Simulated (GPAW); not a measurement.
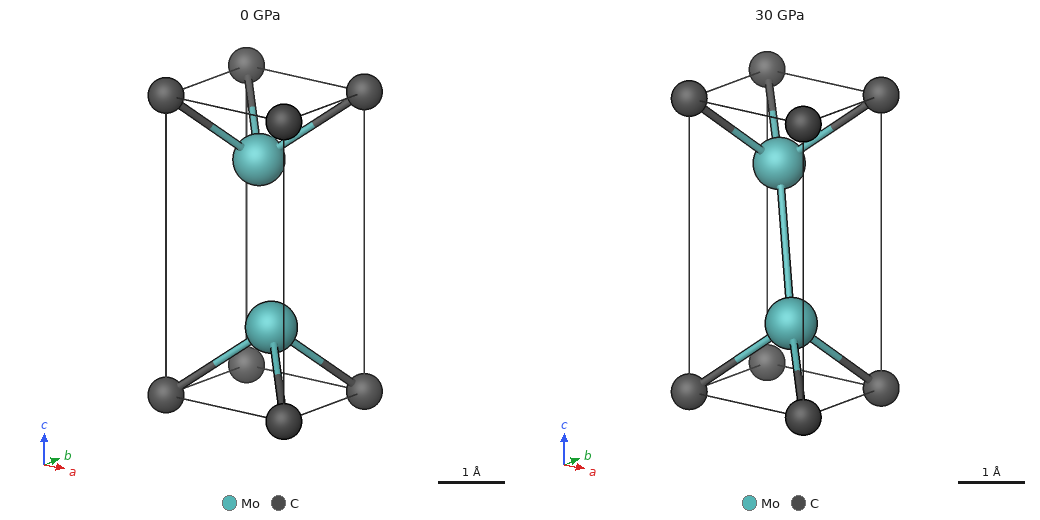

Mo2C, space group P-3m1 (No. 164), relaxed (cell and atoms) under a series of hydrostatic pressures; the conventional cell is drawn at the lowest and the highest, to one scale (sticks follow a distance rule). The start was a structure listed in the Materials Project. It needn't be the stable form of this composition.

Alike in all runs: GPAW 26.7.0; functional PBEsol; potentials PAW data sets generated in the run's folder for this functional; cutoff 800 eV; k mesh 7 × 7 × 4 on the run's cell of 3 atoms; occupations fermi-dirac, width 0.05 eV; no spin polarisation; no spin-orbit coupling.

```tsv
pressure (GPa)	volume (Å³/atom)	a (Å)	c (Å)
-0.1	12.237	3.031	4.613
1.9	12.151	3.023	4.605
4.9	12.028	3.012	4.593
9.9	?	?	?
19.9	11.507	2.963	4.541
30.0	11.212	2.933	4.515
```

Fit a third-order Birch-Murnaghan equation to the rows given and use it to fill in the volume that is left out.

The fit gives V0 = 12.23 Å³/atom, B0 = 282 GPa and B0′ = 4.5, which puts the volume at 9.9 GPa at 11.84 Å³/atom. The run gave volume 11.839 Å³/atom; a 2.994 Å; c 4.574 Å.

Which axis yields most up to 30 GPa?

The a axis: a −3.3 %, c −2.1 %, against −8.4 % in volume.

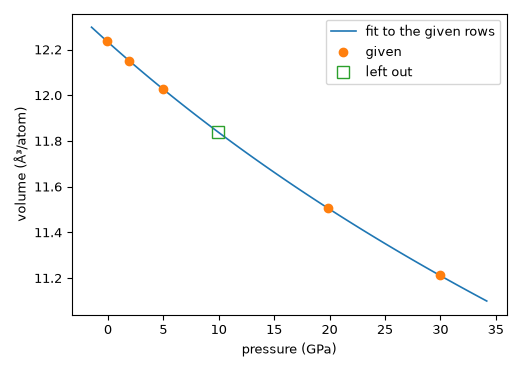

Volume against pressure, with the fit. The structure was kept in its own symmetry, so a change to another phase within this range wouldn't be seen.

Caveat: later steps reuse the first step's grids.

Timing: 6 timed runs behind this (PBEsol cell relaxation; inputs of 3 atoms) needed 4.7 to 5.3 min of wall time each (median 4.9 min), on one thread of Intel Xeon at 2.5 GHz (Skylake/Cascade Lake). The hosts were shared, so the times are rough.
